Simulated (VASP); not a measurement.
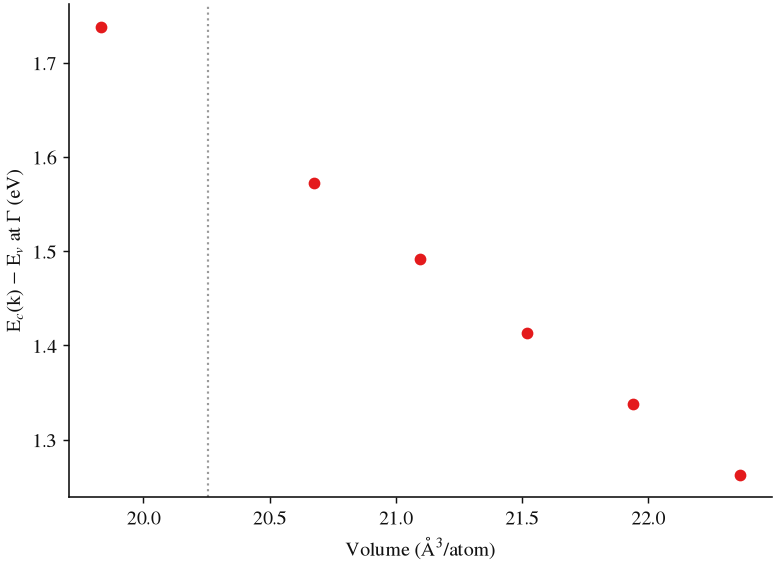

Lowest conduction level at Γ, counted from the valence-band top at Γ. One run is left out (dotted line).

System: Zn2SeS, space group P-4m2, 4 atoms in the cell. The cell is scaled at fixed shape and fractional positions. At 21.10 Å³/atom, a = 3.909 Å, c = 5.522 Å (tetragonal axes). VASP 6.6.1; PBEsol, VASP PAW PBE potentials, release 64 (Se, Zn, S), no spin polarisation, no spin-orbit coupling, 7×7×5 k mesh, 520 eV cutoff, Fermi-Dirac smearing of 0.05 eV.

| volume | Γ (eV) |
| --- | --- |
| 19.83 Å³/atom | 1.74 |
| 20.68 Å³/atom | 1.57 |
| 21.10 Å³/atom | 1.49 |
| 21.52 Å³/atom | 1.41 |
| 21.94 Å³/atom | 1.34 |
| 22.36 Å³/atom | 1.26 |

> Estimate the values at 20.25 Å³/atom.

A fit through the other points against the logarithm of the volume gives 1.65 eV at Γ (a straight line). The run itself gives 1.65 eV, within 0.01 eV of the estimate.

> What is the deformation potential dE/d ln V?

A straight line against ln V has a slope of −4.0 eV at Γ.

The PAW data sets were made with another functional. Spin-orbit coupling is left out, which matters for Se. LDA, GGA and most meta-GGA functionals understate gaps. The cell comes from a database of computed structures, and whether it is the stable form of this composition wasn't checked.

Time and hardware: 6 timed runs behind this (PBEsol equation of state; inputs of 4 atoms) needed 21 to 33 s of wall time each (median 29 s), on one MPI rank of Intel Xeon 6975P-C (Granite Rapids). Launch command: `mpirun -np 1 vasp_std > vasp.out`. The hosts were shared with other jobs.
